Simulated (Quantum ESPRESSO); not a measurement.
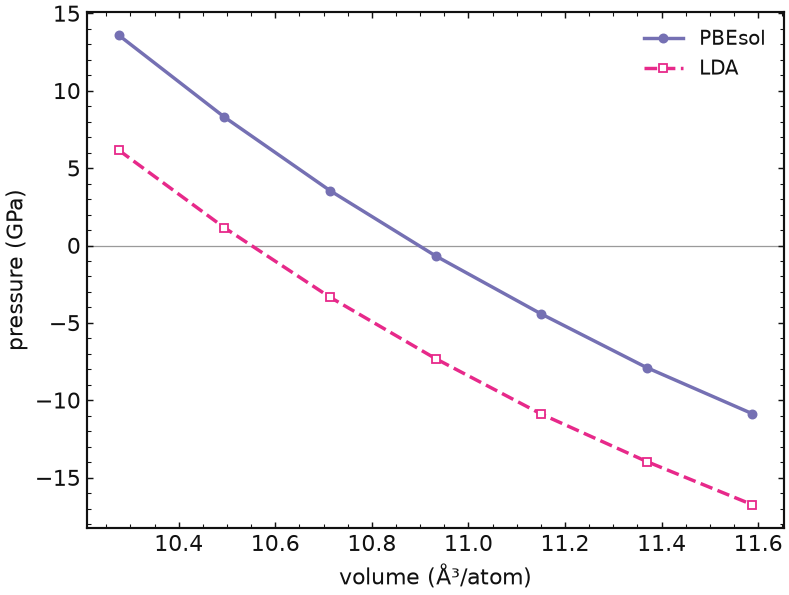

The picture above shows the pressure against volume, with one curve for each functional, for AlNi₃ (space group Pm-3m).

Calculation (Quantum ESPRESSO 7.5): plane-wave DFT, collinear spins; energies at scaled volumes of the given cell, shape and fractions fixed, counted from the fit's minimum, third-order Birch-Murnaghan fit. All runs: collinear spin.

k mesh 8×8×8; occupations Fermi–Dirac; smearing width 0.05 eV; wave cutoff 612.3 eV; density cutoff 4898 eV.

Settings that differ: PBEsol: potentials GBRV-1.5-PBEsol; LDA: potentials GBRV-1.5-LDA.

### Order the curves by fitted equilibrium volume, smallest first.

LDA 10.562, PBEsol 10.909 Å³/atom.

### Order the curves by fitted bulk modulus, smallest first.

PBEsol 202.6, LDA 220.6 GPa.

### For PBEsol: read off the course of the pressure.

It falls from 13.59 GPa at volume 10.28 Å³/atom to −10.87 GPa at 11.59 Å³/atom, and changes sign near 10.90 Å³/atom.

### For LDA: what does the pressure do across the range?

It falls from 6.16 GPa at volume 10.28 Å³/atom to −16.75 GPa at 11.59 Å³/atom, and changes sign near 10.55 Å³/atom.

Wall times with 4 atoms in the input: PBEsol single point (7 runs), 31 to 37 s each; LDA single point (7 runs), 34 to 37 s each; PBEsol equation of state, 4.1 min; LDA equation of state, 4.2 min. They ran on 2 MPI ranks of Intel Xeon 6975P-C (Granite Rapids). The times give a sense of scale, and aren't a controlled comparison. The hosts were shared with other jobs, which can slow a run.
